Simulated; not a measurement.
Run report: Mo₁₆H, single-point calculation (part 2 of 2)

Mo₁₆H (slab, 17 atoms in the cell); DFT PBE, scalar-relativistic, plane waves, PAW, PAW set soft_1, spin-polarised; cutoff 420 eV, 4×4×1 k-mesh, Gaussian smearing of 0.1 eV, collinear spins. The structure derives from an entry of the Crystallography Open Database.

Geometry of the input (Å; fractional positions):
```
6.3209  0.0000  0.0000
0.0000  6.3209  0.0000
0.0000  0.0000  21.5884
Mo 0.2500  0.2500  0.1853
Mo 0.2500  0.7500  0.1853
Mo 0.7500  0.2500  0.1853
Mo 0.7500  0.7500  0.1853
Mo 0.0000  0.0000  0.2585
Mo 0.0000  0.5000  0.2585
Mo 0.5000  0.0000  0.2585
Mo 0.5000  0.5000  0.2585
Mo 0.2500  0.2500  0.3340
Mo 0.2500  0.7500  0.3340
Mo 0.7500  0.2500  0.3340
Mo 0.7500  0.7500  0.3340
Mo 0.0000  0.0000  0.3978
Mo 0.0000  0.5000  0.3978
Mo 0.5000  0.0000  0.3978
Mo 0.5000  0.5000  0.3978
H  0.0625  0.0625  0.4909
```

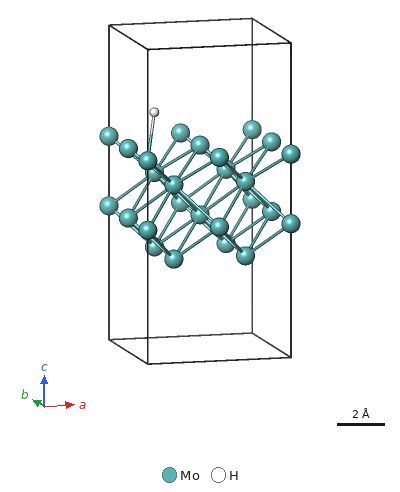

**Figure 1.** The input geometry (ball-and-stick view of the cell of the calculation, with the vacuum cut short, seen slightly off an axis). An atom can appear more than once, as a periodic image.

### Output, continued
```
Per-site moments (μB) at R_I (Å): [(-7.53616457153232e-5, 1.129031254422594), (-3.1963758432800414e-5, 1.1290312544225938), (-3.196375843274922e-5, 1.1290312544225938), (1.6902253684847968e-5, 1.1290312544225938), (8.349605538121416e-6, 1.129031254422594), (8.568527403665938e-6, 1.1290312544225938), (8.56852740359845e-6, 1.1290312544225938), (7.488610385291244e-6, 1.1290312544225938), (-2.052776963752622e-6, 1.0828384847046937), (-1.9385528848761596e-6, 1.0828384847046937), (-1.938552884844999e-6, 1.0828384847046937), (-3.4792530360976436e-6, 1.0828384847046935), (3.018317108089333e-6, 0.8605586833165898), (6.1754674720642866e-6, 1.0828384847046937), (6.175467472060181e-6, 1.0828384847046937), (-3.3530101671809653e-6, 1.0828384847046935), (-2.740660228486883e-6, 0.8605586833165898)]
Free energy (F): -79295.664964 eV
Harris-Foulkes:  -79295.664964 eV  (|F-HF|=2.04e-10)
Internal energy: -79295.563087 eV  (E = F + TS)
E sigma→0 (E₀):  -79295.614026 eV
Entropy (-TS):   -0.101876 eV (-5.993 meV/atom)
Fermi energy:    3.068833 eV
Dipole field:    D = -0.042637 V/Å  (p = -0.203241 e·Å, saw-weighted, corrected)
Work function:   Φ+ = 4.7612 eV   Φ− = 3.8407 eV
Levels:          The Fermi level and band energies are counted from a zero that moves with the ramp; work functions are not
--- Per-component energies (eV) ---
  E_band       = -4792.498542
  E_kinetic    = 6735.458801
  E_local      = -223388.337784  (includes V_loc(G=0)·N_el)
  E_nonlocal   = 2393.894523
  E_hartree    = 107766.264817
  E_xc         = -2803.837817
  E_vxc        = -3493.130788  (∫ρ·V_xc dr)
  E_paw        = -51394.674637  (= ΣΔE_a)
  E_vpaw       = -2563.948678  (= ΣTr[D̂ρ^β])
  E_aug_tail   = -0.000040  (compensation charges beyond the density's cutoff)
  E_efield     = 0.004333  (sawtooth field / dipole correction)
  E_vefield    = -8.964415  (∫n·V_field dr)
  E_ewald      = 81395.664716
  E_smearing   = -0.101876  (= −TS)
  E_closure    = -0.000000  (closes the sum)
  Σ components = -79295.664964   (vs F -79295.664964, Δ=0.00e0)
--- Forces (eV/Å), atoms counted from 1 ---
  atom   1  Mo     0.01139536     0.01139536     1.78091345
  atom   2  Mo    -0.00745200    -0.00034996     1.75617759
  atom   3  Mo    -0.00034996    -0.00745200     1.75617759
  atom   4  Mo    -0.00220970    -0.00220970     1.76780484
  atom   5  Mo     0.00706213     0.00706213    -2.02457394
  atom   6  Mo    -0.00684989     0.02326353    -1.77029457
  atom   7  Mo     0.02326353    -0.00684989    -1.77029457
  atom   8  Mo     0.01579927     0.01579927    -1.74746135
  atom   9  Mo    -0.02686760    -0.02686760    -0.20297680
  atom  10  Mo     0.04198712     0.00575850    -0.14761273
  atom  11  Mo     0.00575850     0.04198712    -0.14761273
  atom  12  Mo    -0.22282461    -0.22282461    -0.22835389
  atom  13  Mo     0.41704089     0.41704089     2.03274353
  atom  14  Mo     0.00817901    -0.08523530     0.15050832
  atom  15  Mo    -0.08523530     0.00817901     0.15050832
  atom  16  Mo     0.00021871     0.00021871     0.14294056
  atom  17  H     -0.17891532    -0.17891532    -1.49858548
  max |Σ_I F_I| component: 8.13e-6 eV/Å
--- Band table (eV; the first three rows and the last of 14) ---
  k-point 0 ↑: bands = ["-57.8373", "-57.6948", "-57.6862", "-57.6760", "-57.6628", "-57.6448", "-57.6377", "-57.6048", "-57.4676", "-57.4626", "-57.4443", "-57.4443", "-57.4390", "-57.4076", "-57.3951", "-57.3313", "-32.4347", "-32.4341", "-32.4187", "-32.3957", "-32.3638", "-32.3617", "-32.0613", "-32.0293", "-32.0283", "-32.0025", "-32.0019", "-31.9649", "-31.9605", "-31.9166", "-31.9098", "-31.8890", "-31.7934", "-31.7458", "-31.7105", "-31.7099", "-31.6530", "-31.6526", "-31.6368", "-31.6292", "-31.6006", "-31.5966", "-31.5343", "-31.4428", "-31.4399", "-31.4116", "-31.4115", "-31.3800", "-31.3749", "-31.3729", "-31.3704", "-31.3678", "-31.3421", "-31.2712", "-31.2702", "-31.2630", "-31.2172", "-31.1753", "-31.1374", "-31.1368", "-31.1275", "-31.1263", "-31.0816", "-31.0810", "-2.9253", "-1.6215", "-1.4416", "-1.4363", "-1.3075", "-1.3055", "-1.2662", "-1.0179", "-0.9717", "-0.8882", "-0.0661", "0.0478", "0.0673", "0.1067", "0.2066", "0.2075", "0.2702", "0.2735", "0.4990", "0.5078", "0.6438", "0.6518", "0.7315", "0.7988", "0.8515", "0.9738", "0.9924", "1.1502", "1.1903", "1.1975", "1.6529", "2.1302", "2.1539", "2.1922", "2.1930", "2.2527", "2.2839", "2.3004", "2.4372", "2.4578", "2.4580", "2.8025", "2.8028", "2.8782", "2.8886", "2.9215", "2.9405", "3.0733", "3.5971", "3.6263", "3.7217", "4.0604", "4.0686", "4.1518", "4.1544", "4.3010", "4.4190", "4.4359", "4.4668", "4.7052", "4.7635", "4.7762", "4.7795", "4.8154", "5.2589", "5.2972", "5.3062", "5.3175", "5.4645", "5.4656", "5.5121", "5.6228"]
  k-point 1 ↑: bands = ["-57.8214", "-57.7233", "-57.6873", "-57.6727", "-57.6637", "-57.6421", "-57.6347", "-57.6074", "-57.4646", "-57.4589", "-57.4467", "-57.4414", "-57.4349", "-57.4101", "-57.3874", "-57.3396", "-32.4074", "-32.3934", "-32.3794", "-32.3633", "-32.3266", "-32.3165", "-32.1431", "-32.0775", "-32.0745", "-32.0405", "-32.0288", "-31.9947", "-31.9513", "-31.9306", "-31.8838", "-31.8699", "-31.7999", "-31.7670", "-31.7528", "-31.6992", "-31.6936", "-31.6554", "-31.6499", "-31.6143", "-31.6071", "-31.5571", "-31.4823", "-31.4649", "-31.4584", "-31.4346", "-31.3813", "-31.3765", "-31.3623", "-31.3582", "-31.3486", "-31.3347", "-31.3304", "-31.3080", "-31.2800", "-31.2230", "-31.2041", "-31.1638", "-31.1514", "-31.1456", "-31.1301", "-31.1224", "-31.1088", "-31.0986", "-2.6257", "-1.4874", "-1.4130", "-1.1618", "-1.1228", "-1.0593", "-1.0095", "-0.8806", "-0.7952", "-0.7278", "-0.2894", "-0.1733", "-0.0352", "0.0852", "0.1337", "0.1914", "0.2972", "0.3633", "0.5473", "0.5600", "0.6109", "0.6410", "0.6915", "0.7163", "0.7600", "0.8429", "0.8714", "1.1619", "1.2858", "1.3787", "1.6810", "1.8050", "1.9246", "1.9677", "2.0034", "2.0259", "2.3987", "2.4669", "2.5627", "2.6211", "2.6430", "2.6470", "2.7194", "2.9016", "2.9166", "3.0637", "3.1725", "3.2260", "3.2644", "3.3937", "3.4398", "3.5132", "3.8514", "3.9654", "4.0068", "4.0406", "4.1901", "4.4541", "4.5398", "4.5799", "4.6327", "4.6864", "4.7057", "4.8211", "4.8531", "4.8702", "4.9375", "5.1060", "5.1203", "5.1259", "5.2454", "5.2679"]
  k-point 2 ↑: bands = ["-57.7836", "-57.7725", "-57.6838", "-57.6744", "-57.6566", "-57.6433", "-57.6354", "-57.6107", "-57.4607", "-57.4519", "-57.4501", "-57.4465", "-57.4215", "-57.4186", "-57.3707", "-57.3557", "-32.3781", "-32.3591", "-32.2855", "-32.2681", "-32.2628", "-32.2572", "-32.2035", "-32.1924", "-32.1728", "-32.1719", "-32.0349", "-32.0304", "-31.9071", "-31.8930", "-31.8755", "-31.8636", "-31.8599", "-31.8533", "-31.6735", "-31.6670", "-31.6567", "-31.6524", "-31.6503", "-31.6483", "-31.5784", "-31.5673", "-31.5664", "-31.5399", "-31.4403", "-31.4206", "-31.3805", "-31.3739", "-31.3426", "-31.3358", "-31.3113", "-31.3066", "-31.2879", "-31.2849", "-31.2446", "-31.2215", "-31.2086", "-31.1995", "-31.1718", "-31.1687", "-31.1445", "-31.1264", "-31.1098", "-31.1043", "-1.9134", "-1.9028", "-1.1189", "-1.1131", "-0.6876", "-0.6409", "-0.5768", "-0.5746", "-0.4597", "-0.4535", "-0.3440", "-0.3428", "-0.2621", "-0.2574", "-0.1262", "-0.1241", "-0.0524", "-0.0323", "0.3529", "0.3649", "0.5334", "0.5388", "1.0190", "1.0529", "1.1089", "1.2616", "1.2703", "1.3415", "1.3520", "1.3583", "1.3676", "1.3854", "1.4305", "2.0536", "2.2122", "2.2626", "2.2958", "2.3288", "2.5110", "2.5168", "2.5649", "2.6683", "2.7483", "2.7503", "2.7932", "2.8464", "2.9209", "2.9295", "2.9938", "2.9952", "3.0251", "3.8257", "3.8375", "3.8469", "3.9305", "3.9502", "3.9668", "4.1097", "4.1453", "4.4800", "4.5950", "4.6087", "4.6744", "4.6768", "4.7078", "4.7762", "4.9417", "4.9527", "4.9989", "5.0032", "5.0159", "5.1071"]
  k-point 6 ↓: bands = ["-57.7462", "-57.7396", "-57.7345", "-57.7224", "-57.6473", "-57.6365", "-57.6288", "-57.6154", "-57.4596", "-57.4507", "-57.4500", "-57.4474", "-57.4109", "-57.4108", "-57.3764", "-57.3597", "-32.2430", "-32.2389", "-32.2330", "-32.2253", "-32.2111", "-32.2065", "-32.2022", "-32.1691", "-32.1526", "-32.1434", "-32.1410", "-32.1353", "-31.9363", "-31.9348", "-31.9335", "-31.9222", "-31.8642", "-31.8616", "-31.8516", "-31.8492", "-31.6708", "-31.6670", "-31.6662", "-31.6528", "-31.5088", "-31.5047", "-31.5028", "-31.4969", "-31.3929", "-31.3917", "-31.3850", "-31.3472", "-31.3443", "-31.3433", "-31.3353", "-31.3324", "-31.2922", "-31.2913", "-31.2891", "-31.2771", "-31.1925", "-31.1811", "-31.1749", "-31.1548", "-31.1192", "-31.1149", "-31.0933", "-31.0924", "-1.0756", "-1.0363", "-1.0310", "-1.0309", "-0.1290", "-0.1045", "-0.0980", "-0.0979", "-0.0181", "0.0173", "0.0234", "0.0251", "0.1247", "0.1259", "0.1335", "0.1438", "0.1507", "0.2047", "0.2102", "0.2106", "0.6424", "0.6432", "0.6465", "0.6476", "0.8000", "0.8214", "0.8240", "0.8284", "0.8285", "1.0224", "1.0362", "1.0365", "1.5339", "1.5351", "1.5356", "1.5441", "1.6808", "1.8011", "1.8030", "1.8176", "1.8854", "2.5436", "2.5471", "2.5471", "2.5811", "2.8753", "2.9070", "2.9244", "2.9432", "3.0011", "3.0119", "3.0230", "3.0402", "3.6689", "3.6942", "3.6954", "3.8505", "4.1394", "4.1622", "4.1628", "4.3635", "4.4151", "4.4216", "4.4228", "4.9156", "5.0303", "5.0331", "5.0343", "5.0388", "5.1859", "5.1957", "5.1974"]
--- Löwdin populations: 17 sites ---
  site symbol       q [e]    m [muB]
     0     Mo     14.0139    -0.0001
     1     Mo     14.0122    -0.0000
     2     Mo     14.0122    -0.0000
     3     Mo     14.0070     0.0000
     4     Mo     13.8508     0.0000
     5     Mo     13.8327     0.0000
     6     Mo     13.8327     0.0000
     7     Mo     13.8345     0.0000
     8     Mo     13.8636    -0.0000
     9     Mo     13.8798    -0.0000
    10     Mo     13.8798    -0.0000
    11     Mo     13.8933    -0.0000
    12     Mo     13.9070     0.0000
    13     Mo     13.9194     0.0000
    14     Mo     13.9194     0.0000
    15     Mo     13.9665    -0.0000
    16      H      1.2774    -0.0000
  spilling = 0.004879 (of n_electrons = 225.000000)
```

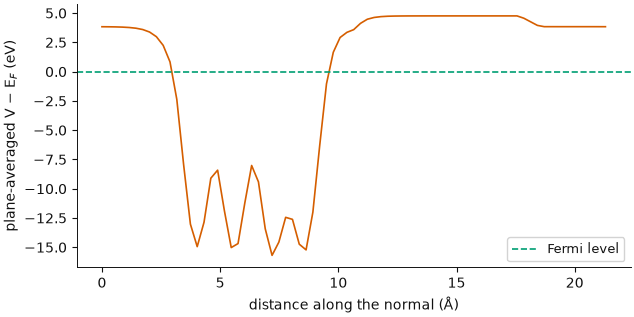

**Figure 2.** Plane average of the electrostatic potential energy of an electron across the cell, from the Fermi level. The vacuum level lies 4.76 eV above the Fermi level on the upper side and 3.84 eV on the lower.

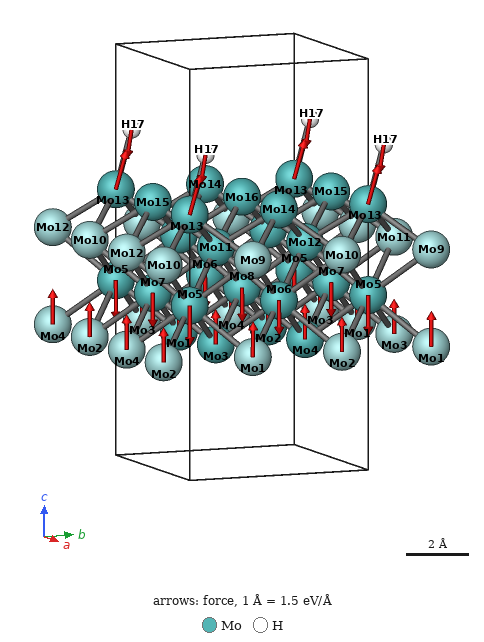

**Figure 3.** Forces on the atoms as red arrows (ball-and-stick view of the cell of the calculation, with the vacuum cut short, seen slightly off an axis; neighbours outside the cell are drawn fainter; atoms are numbered from 1 in the order of the input); the smallest are left out. The largest act on Mo13 (2.12 eV/Å); Mo5 (2.02 eV/Å); Mo1 (1.78 eV/Å); Mo4, Mo6, Mo7 (1.77 eV/Å), among others. The geometry is not a stationary point of this energy.

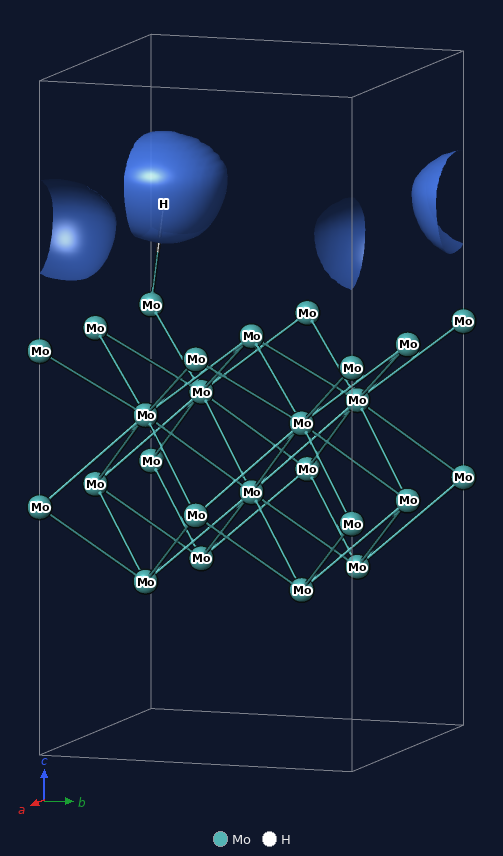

**Figure 4.** Isosurface of the electron localisation function at 0.8 (blue), seen slightly off an axis. Only the valence region is drawn (cores and ρ < 0.01 e/Å³ removed). Sticks mark near contacts. Profiles from the grid: Mo–H (2.09 Å): the ELF climbs to about 1 towards the hydrogen, as it does in any bond to H. Mo–Mo (2.63 Å): the ELF is about 0.35 at the midpoint; no shared electron pair. In a PAW calculation such maps are meaningful between the atoms, not at the nuclei.

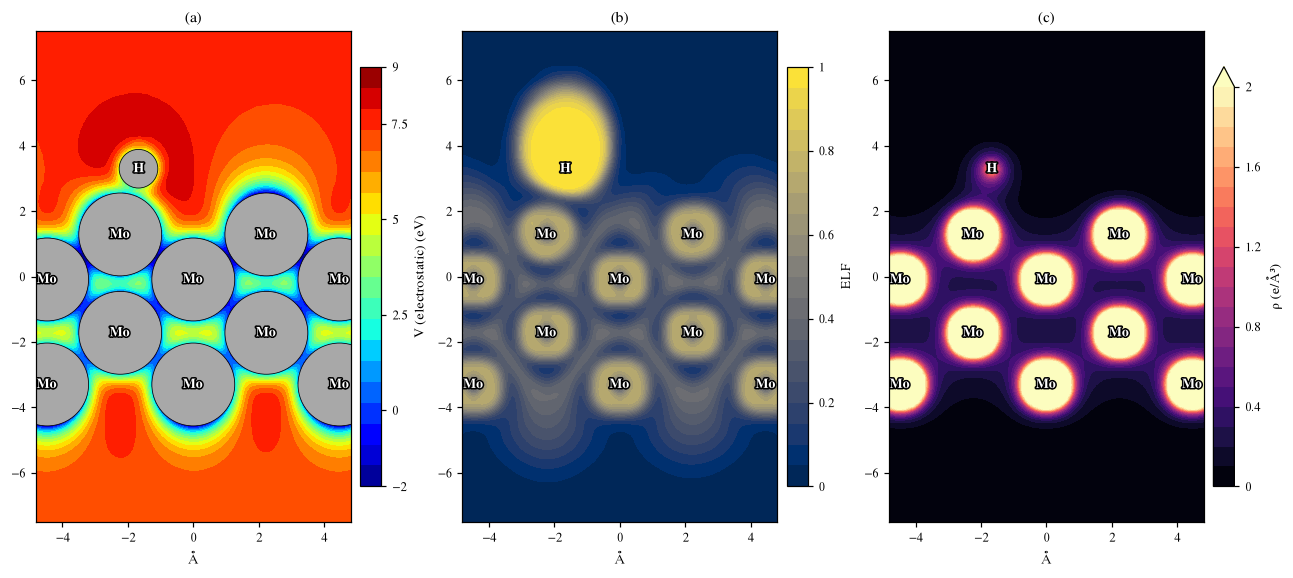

**Figure 5.** (a) electrostatic potential energy of an electron; (b) electron localisation function; (c) valence charge density (pseudo) on the (11̄0) plane of the calculation cell, a cut from vacuum to vacuum. Grey discs, where drawn, cover atomic cores. Mo–H (2.09 Å): the density is about 0.56 e/Å³ at the midpoint, with its minimum of 0.4 e/Å³ about 1.3 Å from Mo; the ELF climbs to about 1 towards the hydrogen. Mo–Mo (2.63 Å): ρ is about 0.47 e/Å³ halfway; the ELF is about 0.35 at the midpoint; no localised pair between them. Mo–Mo (2.74 Å): the density is about 0.4 e/Å³ at the midpoint; the ELF is about 0.35 at the midpoint (no shared electron pair). The density dies away to nearly zero in the vacuum. The strong features right at Mo lie inside the PAW spheres (semicore, d or f shells) and say nothing about bonding.

### Key numbers

| quantity | value |
| --- | --- |
| outcome | converged |
| electrons treated | 225 |
| free energy | −79295.6650 eV |
| work function, top face | 4.76 eV |
| work function, bottom face | 3.84 eV |
| Fermi energy | 3.069 eV |
| gap on the k-point mesh | none (metallic) |
| net moment of the cell | 0.00 μB |
| integrated absolute moment | 0.00 μB |
| work function (upper face) | 4.76 eV |
| largest force (length of the vector) | 2.117 eV/Å |
| wall time | 2 min (CPU time 15 min) |
| peak memory | 4.4 GiB |

### Notes

The program warns: starting moments were lost or changed; the exchange-correlation potential is rough where the density is thin.

Hardware: 8 threads of Arm Neoverse N1. The host was shared, and the program was a development build.
